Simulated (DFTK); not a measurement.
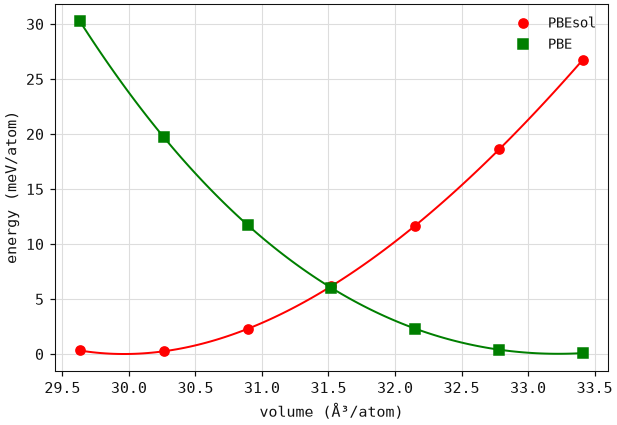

Computed with DFTK 0.8.2: plane-wave DFT, no spin polarisation; energies at scaled volumes of the given cell, shape and fractions fixed, counted from the fit's minimum, third-order Birch-Murnaghan fit. All runs: no spin polarisation.

- k mesh: 7×7×7
- occupations: Fermi–Dirac
- smearing width: 0.05 eV
- wave cutoff: 1007 eV

Figure. Energy against volume, with one curve for each functional, for TlBr (space group Pm-3m).

Settings that differ: PBEsol: potentials dojo.nc.sr.pbesol.v0_4_1.standard; PBE: potentials dojo.nc.sr.pbe.v0_4_1.standard.

The fitted equilibrium volumes, smallest first, are PBEsol 29.963, PBE 33.227 Å³/atom. The fitted bulk moduli, smallest first, are PBE 19.7, PBEsol 27.1 GPa.

Keep in mind: spin-orbit coupling left out, heavy elements.

Of two timed runs behind this (inputs of 2 atoms), the shorter took 7.9 min of wall time and the longer 19 min, on one thread of Intel Xeon 6975P-C (Granite Rapids) or Intel Xeon Platinum 8375C (Ice Lake). The hosts were shared, so the times are rough.
